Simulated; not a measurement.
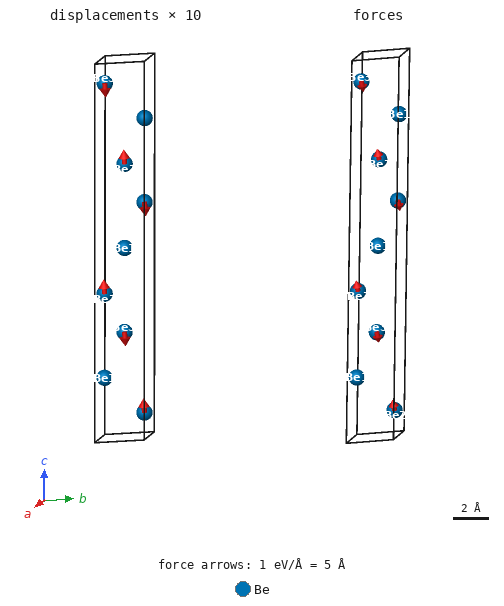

Left: a symmetric starting cell of Be (made from another compound by putting Be in place of Sr), with red arrows for the displacements applied to it (without the part that the change of the cell carries along). Right: the displaced structure with the computed forces. Besides, the cell is strained by +1.7 % along [2 −2 −1], −4.5 % in a general direction near [1 −1 0], −6.9 % along [1 1 0] (volume −9.6 %). A ball-and-stick model of the conventional cell (3 times the calculation's cell), seen slightly off an axis. Lengths and directions refer to the drawn axes.

The calculation used DFT PBEsol, scalar-relativistic, plane waves, PAW. (plane-wave cutoff 420 eV; k-point mesh 18 × 18 × 6; occupations gaussian; smearing width 0.1 eV; no spin polarisation)

Describe the distortion and the response.

Atoms are displaced by 0.09 Å relative to the cell: Be2 0.09 Å along [0 −1 1]. No relaxation follows. The starting cell wasn't computed here and needn't be at equilibrium, so the pressure needn't be due to the change alone. The pressure is −24.1 GPa (not all of it need come from the change, since the unchanged cell can be under pressure at this level too). The principal stresses (compression positive) are −22.4 GPa along [1 −1 1], −24.4 GPa roughly along [1 −1 0], −25.4 GPa along [1 1 0]. The largest forces, 0.13 eV/Å, act on Be2 and Be3; on Be2 it points along [1 −1 1]. The forces point along the displacements, not back (cosine 0.98). The space group stays C2/m (No. 12).

The PBEsol single point behind this (3 atoms in its input) took 12 s of wall time on one thread (processor not recorded). The program was a development build.
